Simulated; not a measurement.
# Single-point calculation, with input and output: C (part 2 of 2)

C (slab, 24 atoms in the cell); DFT PBE+D3(BJ), scalar-relativistic, plane waves, PAW, no spin polarisation; cutoff 420 eV, 14×5×1 k-mesh, Gaussian smearing of 0.1 eV. The structure derives from an entry of the Crystallography Open Database. It belongs to a series of runs on one base structure; here: (1 0 0) slab cut from the bulk.

Geometry of the input (Å; fractional positions):
```
2.4650  0.0000  0.0000
0.0000  6.7384  0.0000
0.0000  0.0000  27.0968
C  0.0000  0.4975  0.2768
C  0.5000  0.9975  0.3030
C  0.5000  0.4975  0.3030
C  0.0000  0.9975  0.3293
C  0.5000  0.4975  0.3556
C  0.0000  0.9975  0.3818
C  0.0000  0.4975  0.3818
C  0.5000  0.9975  0.4081
C  0.0000  0.4975  0.4343
C  0.5000  0.9975  0.4606
C  0.5000  0.4975  0.4606
C  0.0000  0.9975  0.4869
C  0.5000  0.4975  0.5131
C  0.0000  0.9975  0.5394
C  0.0000  0.4975  0.5394
C  0.5000  0.9975  0.5657
C  0.0000  0.4975  0.5919
C  0.5000  0.9975  0.6182
C  0.5000  0.4975  0.6182
C  0.0000  0.9975  0.6444
C  0.5000  0.4975  0.6707
C  0.0000  0.9975  0.6970
C  0.0000  0.4975  0.6970
C  0.5000  0.9975  0.7232
```

Output, continued:
```
Levels:          The Fermi level and band energies are counted from a zero that moves with the ramp; work functions are not
--- Per-component energies (eV) ---
  E_band       = -854.698182
  E_kinetic    = 2156.145378
  E_local      = -66564.407275  (includes V_loc(G=0)·N_el)
  E_nonlocal   = 657.918390
  E_hartree    = 32234.494767
  E_xc         = -1143.118745
  E_vxc        = -1414.169554  (∫ρ·V_xc dr)
  E_paw        = -2381.060839  (= ΣΔE_a)
  E_vpaw       = -159.178829  (= ΣTr[D̂ρ^β])
  E_aug_tail   = 0.000168  (compensation charges beyond the density's cutoff)
  E_efield     = 0.000000  (sawtooth field / dipole correction)
  E_vefield    = 0.000000  (∫n·V_field dr)
  E_ewald      = 29031.125827
  E_disp       = -3.262588  (pairwise vdW)
  E_smearing   = -0.068026  (= −TS)
  E_closure    = -0.000000  (closes the sum)
  Σ components = -6012.232945   (vs F -6012.232945, Δ=0.00e0)
--- Forces (eV/Å), atoms counted from 1 ---
  atom   1  C      0.00000000     0.00000000     1.94354482
  atom   2  C      0.00000000     0.00000000     1.81727768
  atom   3  C      0.00000000     0.00000000    -2.79666615
  atom   4  C      0.00000000     0.00000000    -2.77067806
  atom   5  C      0.00000000     0.00000000     0.94338646
  atom   6  C      0.00000000     0.00000000     1.00035388
  atom   7  C      0.00000000     0.00000000    -0.22365936
  atom   8  C      0.00000000     0.00000000    -0.24306374
  atom   9  C      0.00000000     0.00000000     0.16989459
  atom  10  C      0.00000000     0.00000000     0.18402066
  atom  11  C      0.00000000     0.00000000    -0.10078238
  atom  12  C      0.00000000     0.00000000    -0.11095803
  atom  13  C      0.00000000     0.00000000     0.11095577
  atom  14  C      0.00000000     0.00000000     0.10078653
  atom  15  C      0.00000000     0.00000000    -0.18401707
  atom  16  C      0.00000000     0.00000000    -0.16989175
  atom  17  C      0.00000000     0.00000000     0.24306089
  atom  18  C      0.00000000     0.00000000     0.22365808
  atom  19  C      0.00000000     0.00000000    -1.00034434
  atom  20  C      0.00000000     0.00000000    -0.94336986
  atom  21  C      0.00000000     0.00000000     2.77068597
  atom  22  C      0.00000000     0.00000000     2.79664820
  atom  23  C      0.00000000     0.00000000    -1.81730965
  atom  24  C      0.00000000     0.00000000    -1.94354961
  max |Σ_I F_I| component: 1.65e-5 eV/Å
--- Stress (GPa, compression-positive) ---
       -0.295762       0.000000       0.000000
        0.000000      -0.292937       0.000000
        0.000000       0.000000       0.251351
  P = ⅓ Tr σ = -0.1124 GPa (-1.124 kbar)
--- Band table (eV; the first three rows and the last of 24) ---
  k-point 0: bands = ["-19.7807", "-19.4996", "-19.2659", "-19.0045", "-18.4540", "-18.2178", "-17.3731", "-17.1680", "-16.0632", "-15.8911", "-14.8312", "-14.6943", "-12.3504", "-12.2704", "-10.4094", "-10.3529", "-8.5918", "-8.2927", "-8.2576", "-7.9920", "-7.0805", "-6.6846", "-6.5691", "-6.5179", "-6.1498", "-6.1308", "-6.1108", "-6.0846", "-6.0372", "-5.9453", "-5.3580", "-5.3162", "-5.1995", "-4.7119", "-4.5120", "-4.4772", "-4.2439", "-4.2411", "-4.0521", "-3.7643", "-3.7371", "-3.5734", "-3.3908", "-3.3706", "-3.0334", "-2.5055", "-0.5608", "-0.5143", "-0.2239", "-0.1814", "1.8970", "2.4803", "3.6388", "4.0946", "4.1820", "4.8129", "5.5890", "5.7124", "5.9934", "5.9961", "6.0475", "6.9118", "6.9607", "7.0332", "7.3138", "7.3817", "7.3981", "7.6718", "7.7530", "7.8519", "7.9830", "8.0322"]
  k-point 1: bands = ["-19.7550", "-19.5271", "-19.2428", "-19.0305", "-18.4330", "-18.2414", "-17.3548", "-17.1885", "-16.0480", "-15.9084", "-14.8191", "-14.7082", "-12.3436", "-12.2789", "-10.4048", "-10.3590", "-8.4371", "-8.2904", "-8.2617", "-7.8411", "-6.9414", "-6.9036", "-6.5642", "-6.5228", "-6.3187", "-6.1475", "-6.1359", "-6.0800", "-6.0418", "-5.8445", "-5.3662", "-5.3539", "-5.3203", "-4.6722", "-4.5085", "-4.4805", "-4.2444", "-4.2400", "-4.1622", "-3.7617", "-3.7398", "-3.5327", "-3.3889", "-3.3726", "-3.1338", "-2.5921", "-0.5203", "-0.4758", "-0.2510", "-0.2082", "1.9149", "2.4105", "3.6343", "4.0390", "4.6545", "5.2695", "5.5680", "5.8665", "6.0460", "6.1599", "6.2729", "7.0565", "7.0986", "7.2314", "7.2861", "7.3269", "7.3873", "7.6082", "7.7567", "7.8239", "7.9779", "8.0320"]
  k-point 2: bands = ["-19.6864", "-19.5992", "-19.1795", "-19.0981", "-18.3759", "-18.3024", "-17.3054", "-17.2416", "-16.0066", "-15.9531", "-14.7864", "-14.7439", "-12.3250", "-12.3002", "-10.3920", "-10.3744", "-8.2832", "-8.2724", "-8.0113", "-7.4683", "-7.3880", "-6.8805", "-6.5517", "-6.5358", "-6.4958", "-6.1492", "-6.1426", "-6.0684", "-6.0537", "-5.9932", "-5.3437", "-5.3308", "-5.3304", "-4.8932", "-4.5001", "-4.4893", "-4.2461", "-4.2454", "-4.0654", "-3.7550", "-3.7466", "-3.7029", "-3.3838", "-3.3777", "-3.0916", "-2.8227", "-0.4268", "-0.3851", "-0.3257", "-0.2836", "2.0181", "2.2218", "3.7052", "3.8821", "5.5966", "5.7242", "5.9259", "6.4330", "6.4911", "6.5325", "6.9070", "7.0792", "7.1488", "7.2014", "7.2661", "7.4403", "7.5139", "7.5470", "7.6194", "7.6553", "7.8584", "7.8671"]
  k-point 23: bands = ["-15.4046", "-15.4046", "-15.3414", "-15.3414", "-14.9694", "-14.9694", "-14.9151", "-14.9151", "-14.5468", "-14.5468", "-13.5298", "-13.5298", "-12.9289", "-12.9288", "-12.8808", "-12.8808", "-11.8408", "-11.8408", "-11.8039", "-11.8039", "-10.9737", "-10.9737", "-10.9262", "-10.9262", "-8.5517", "-8.5517", "-8.4105", "-8.4104", "-7.5412", "-7.5412", "-7.2426", "-7.2426", "-6.9002", "-6.9002", "-3.1386", "-3.1386", "-2.8835", "-2.8835", "-2.7288", "-2.7288", "-2.6147", "-2.6147", "-2.5310", "-2.5310", "-0.8135", "-0.8135", "-0.7838", "-0.7838", "0.3589", "0.3589", "0.4287", "0.4287", "1.6086", "1.6086", "1.8032", "1.8032", "2.2195", "2.2195", "2.3197", "2.3197", "2.5723", "2.5723", "7.6217", "7.6217", "7.9455", "7.9455", "8.9461", "8.9461", "9.9023", "9.9023", "10.2735", "10.2735"]
```

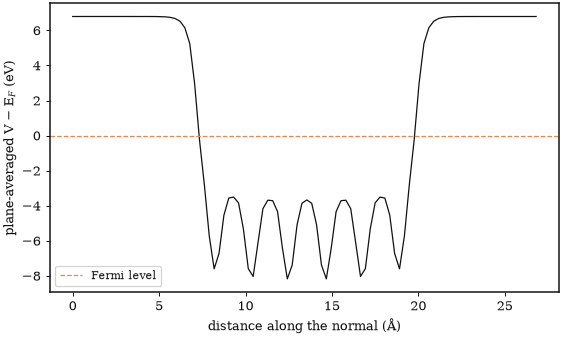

Fig. 1: Plane average of the electrostatic potential energy of an electron across the cell, from the Fermi level. The vacuum level lies 6.79 eV above the Fermi level.

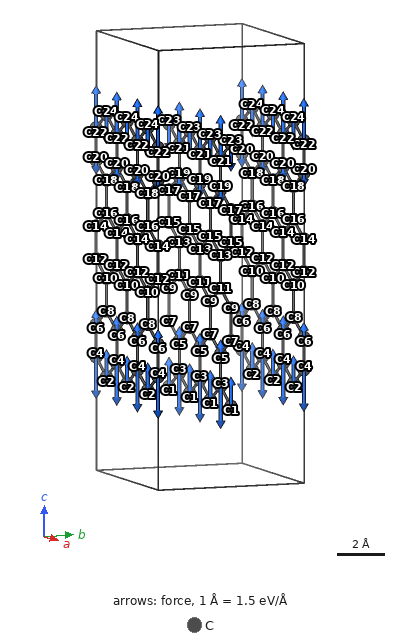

Fig. 2: Forces on the atoms as blue arrows (ball-and-stick view of the 3 × 1 repeat of the cell, with the vacuum cut short, seen slightly off an axis; atoms are numbered from 1 in the order of the input); the smallest are left out. The largest act on C3, C22 (2.80 eV/Å); C4, C21 (2.77 eV/Å); C1, C24 (1.94 eV/Å); C2, C23 (1.82 eV/Å), among others. The geometry is not a stationary point of this energy.

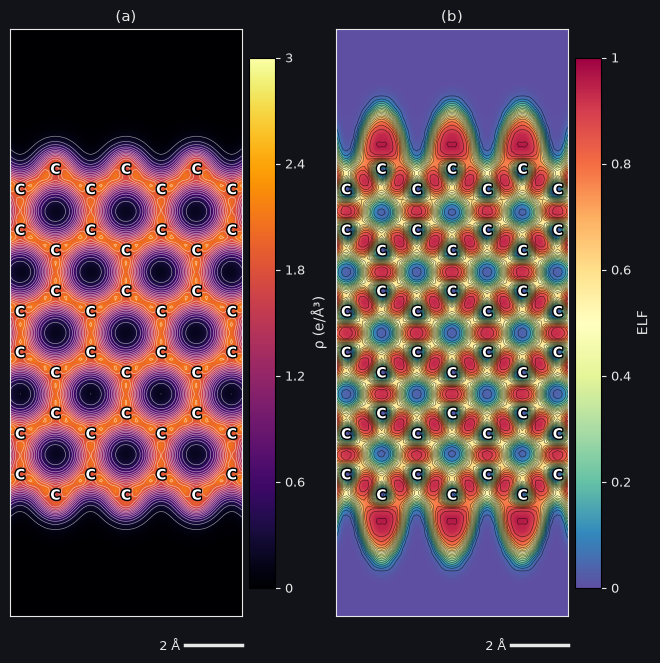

Fig. 3: (a) valence pseudo-density; (b) electron localisation function on the (010) plane of the calculation cell, a cut from vacuum to vacuum. Atoms in the plane: C. C–C (1.42 Å): ρ at the midpoint is about 2 e/Å³; the ELF peaks at about 0.95 between the atoms, which marks a covalent bond. The density dies away to nearly zero in the vacuum. Core electrons are frozen (PAW), so the fields are smoothed inside the atomic spheres.

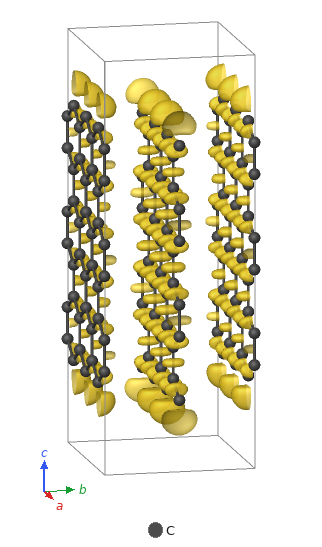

Fig. 4: Isosurface of the ELF at 0.85 (yellow), seen slightly off an axis. Only the valence region is drawn (cores and ρ < 0.01 e/Å³ removed). Sticks mark near contacts.

Time and hardware: the PBE+D3(BJ) single point behind this (24 atoms in its input) took 60 s (wall time) on 2 threads of Intel Xeon Platinum 8259CL (Skylake/Cascade Lake), with a peak memory of 1.1 GiB. Launch command: `dft run input.yaml --threads 2 --pin off --max-ram 5120MiB --backend cpu --events-out ev --progress --plain --runs-dir out`. The host was shared, so the time is rough. The program was a development build.
